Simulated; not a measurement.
## Electronic structure of Na3Bi in real space

The calculation's input:

```
crystal:
  lattice:
    - [0.0, 3.7688020726, 3.7688020726]
    - [3.6549444226, 0.0, 3.7688020726]
    - [3.6549444226, 3.7688020726, 0.0]
  atoms:
    - { symbol: Na, position: [0.25, 0.25, 0.25] }
    - { symbol: Na, position: [0.75, 0.75, 0.75] }
    - { symbol: Na, position: [0.5, 0.5, 0.5] }
    - { symbol: Bi, position: [0.0, 0.0, 0.0] }
basis:
  ecutwfc: 420
kpoints:
  mp_grid: { grid: [8, 8, 8] }
hamiltonian:
  xc: pbe
scf:
  occupations: { method: gaussian, width: 0.1 }
output:
  forces: true
  stress: true
  eigenvalues: true
  write_density: true
  write_potential: true
  elf: true
  volumetric_format: npy
```

Run with:

```sh
dft run input.yaml --threads 1 --pin off --max-ram 1331MiB --backend cpu --events-out ev --progress --plain --runs-dir out
```

Below, planes, directions and counts refer to the conventional cell (a = 5.33 Å, b = 5.33 Å, c = 7.31 Å, α = 90.00°, β = 90.00°, γ = 90.00°).

Space group I4/mmm; a structure from a database of computed crystals, not necessarily the ambient phase; changed on purpose from its base cell (strained and moved within a subgroup); computed pressure about 2 GPa in this cell.

All numbers below come from DFT PBE, scalar-relativistic, plane waves, PAW.

Core electrons are frozen (PAW), and the valence fields are smoothed inside the atomic spheres.

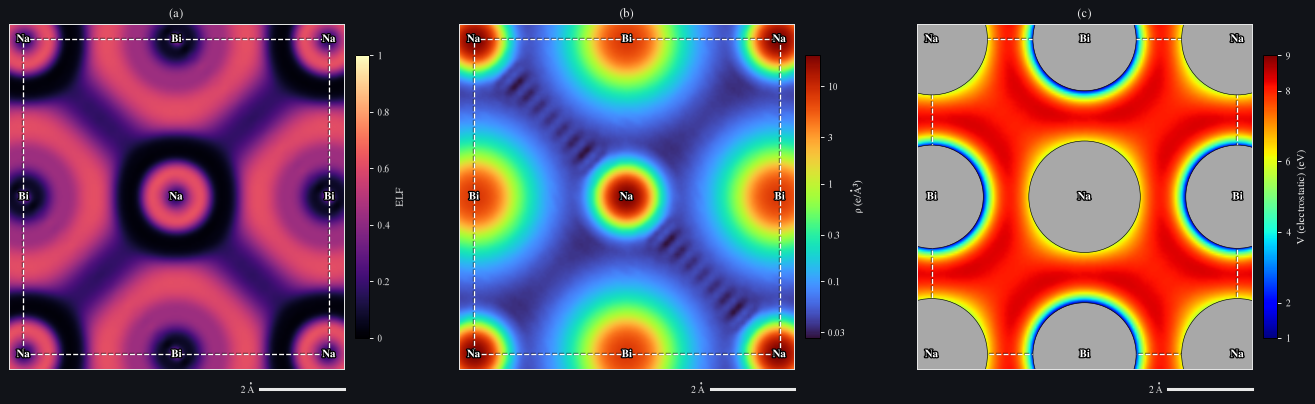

Figure 1. (a) ELF; (b) valence pseudo-density; (c) electrostatic potential energy of an electron on the (11̄0) plane of the conventional cell. Grey discs cover the atomic cores in the potential map.

Describe what can be read from this map.

Answer. The plane passes through Na and Bi nuclei.
Na–Bi (3.65 Å): ρ at the midpoint is about 0.09 e/Å³, with its minimum of 0.05 e/Å³ about 1.3 Å from Na; the ELF peaks at about 0.60 in the valence shell of Bi, 1.7 Å from its nucleus, and is about 0.60 at the midpoint.
Between the atoms the lowest density in this plane is 0.03 e/Å³.
The features right at Na lie inside the PAW spheres, where the map follows smoothed inner orbitals and isn't to be read closely.
Outside the cores the potential energy rises away from the atoms and is highest about 2.0 Å from the nearest atoms; its zero is arbitrary.

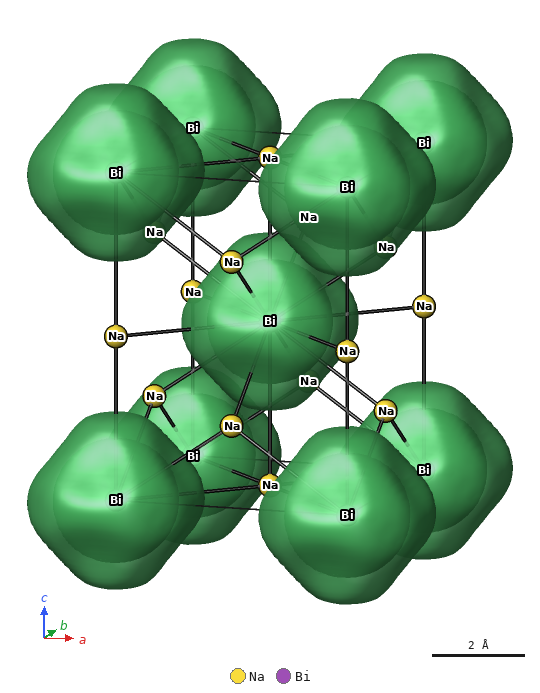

Figure 2. Isosurface of the ELF at 0.55 (green), seen slightly off an axis. Only the valence region is drawn (cores and ρ < 0.01 e/Å³ removed). Sticks mark near contacts.

Identify the bonds, lone pairs and shells in this picture.

Answer. The ELF exceeds this value in two regions wrapped around Bi (the valence shell of each), counted in one cell of 8 atoms. Any copies at cell faces, edges or corners count once. Profiles from the grid: Na–Bi (3.23 Å): the ELF peaks at about 0.60 in the valence shell of Bi, 1.5 Å from its nucleus, and is about 0.55 at the midpoint.

Does the calculation give a band gap?

Answer. It has no gap at the Fermi level at this level of theory.

The PBE single point behind this (4 atoms in its input) took 18 s (wall time) on one thread (processor not recorded). The program was a development build.
